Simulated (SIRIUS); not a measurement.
System: TiAu (space group Pm-3m).

Method: all-electron LAPW DFT, no spin polarisation; energies at scaled volumes of the given cell, shape and fractions fixed, counted from the fit's minimum, third-order Birch-Murnaghan fit (SIRIUS 7.12.0). All runs: no spin polarisation.

k mesh 8×8×8; occupations Fermi–Dirac; smearing width 0.05 eV; potentials all electron FP LAPW.

What does the calculation give for the energy against volume, with one curve for each functional? The cases: PBEsol; PBE.

The fitted equilibrium volumes, smallest first, are PBEsol 16.651, PBE 17.370 Å³/atom. The fitted bulk moduli, smallest first, are PBE 140.1, PBEsol 161.3 GPa.

PBEsol:
```
volume (Å³/atom)  energy (meV/atom)
           16.19               6.69
           16.54               0.42
           16.88               1.57
           17.23               9.31
           17.57              22.97
           17.92              41.61
           18.26              64.78
```

PBE:
```
volume (Å³/atom)  energy (meV/atom)
           16.19              40.19
           16.54              19.27
           16.88               6.32
           17.23               0.47
           17.57               1.04
           17.92               7.06
           18.26              18.03
```

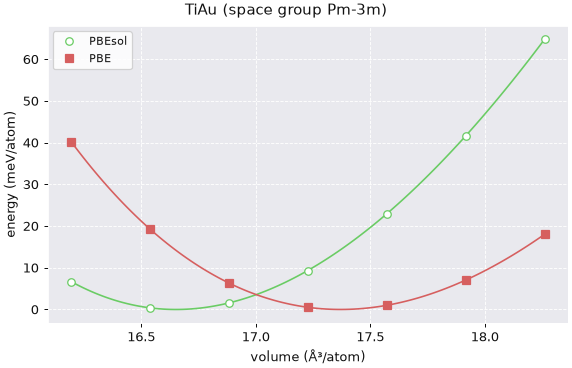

Keep in mind: spin-orbit coupling left out, heavy elements.

Wall times with 2 atoms in the input: PBE equation of state, 9.8 min on one thread of Arm Neoverse V2; PBEsol equation of state, 12 min on one thread of Arm Neoverse V1. Each time covers all that its run computed. The hosts were shared with other jobs.
